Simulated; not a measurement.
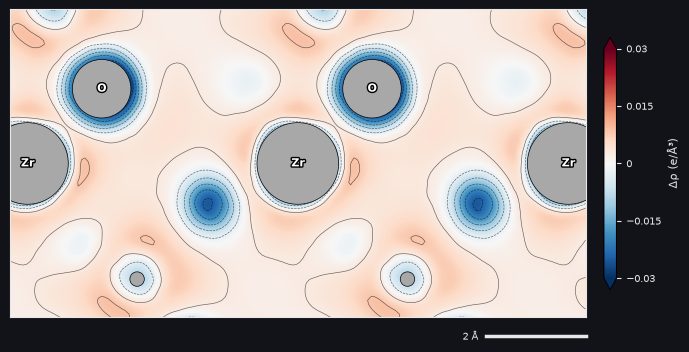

ZrO₂. Difference of the valence pseudo-densities of two functionals at the same geometry, on the (100) plane of the calculation cell: LDA less RPBE.

Space group P-1; a structure from a database of computed crystals, not necessarily the ambient phase.

Both computed with an electronic-structure code (plane waves, PAW), on the same k-point mesh. Grey discs cover the atomic cores.

```
Zr O
1.0
     5.42060    0.00000    0.00000
    -1.93807    5.06841    0.00000
    -1.70992   -2.48582    4.88659
Zr O
3 6
Direct
  0.50000 0.00000 0.00000
  0.68254 0.81711 0.49966
  0.31746 0.18289 0.50034
  0.32644 0.82661 0.23045
  0.87397 0.03165 0.28554
  0.46460 0.62533 0.71211
  0.12603 0.96835 0.71446
  0.53540 0.37467 0.28789
  0.67356 0.17339 0.76955
```

What does the difference map show?

Answer. Against RPBE, LDA gives more density around Zr (+0.006 e/Å³ on average at 1.2 Å from the nucleus) and less density around O (−0.014 e/Å³ on average at 0.7 Å from the nucleus).

Wall-clock times with 9 atoms in the input: RPBE band structure, 7.9 s; LDA band structure, 9.6 s. They ran on 4 threads of Intel Xeon Platinum 8488C (Sapphire Rapids). The times give a sense of scale, and aren't a controlled comparison. The hosts were shared with other jobs. The program was a development build.
